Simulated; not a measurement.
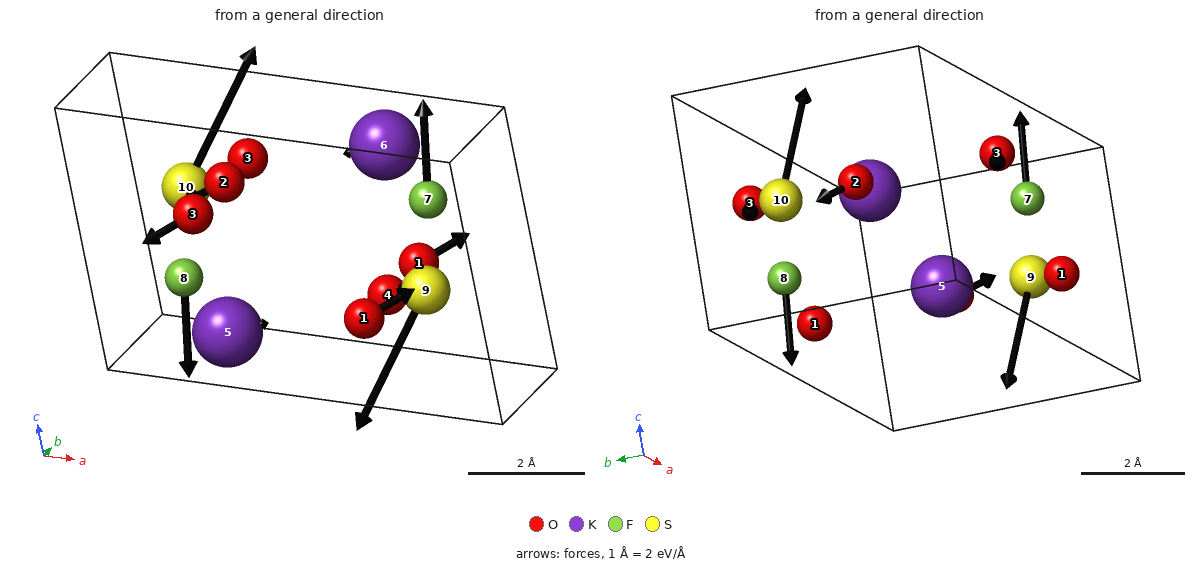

Shown here is a spheres-only view of the crystal, taken from two general directions. The frame is the simulation cell; atoms at its boundary are shown with their periodic copies. The arrows are the computed forces on the atoms.

System: KSO2F. The calculation used an electronic-structure code, DFT, PAW plane waves, PBE, with a cutoff energy of 420 eV, k-mesh 4×5×6, Fermi-Dirac smearing of 0.011 eV, no spin polarisation.

Would an optimiser stop at this geometry?

No. The atoms still feel forces of up to about 4.8 eV/Å, far above a usual threshold of 0.01 to 0.03 eV/Å.

Which atom is pushed hardest?

S9 and S10, about 4.8 eV/Å.

The structure is a structure as deposited in the Crystallography Open Database; no relaxation was done. An electronic-structure calculation with the program was run on it.

The run behind this (10 atoms in its input) took 1.9 min of wall time on one thread (processor not recorded). The program was a development build.
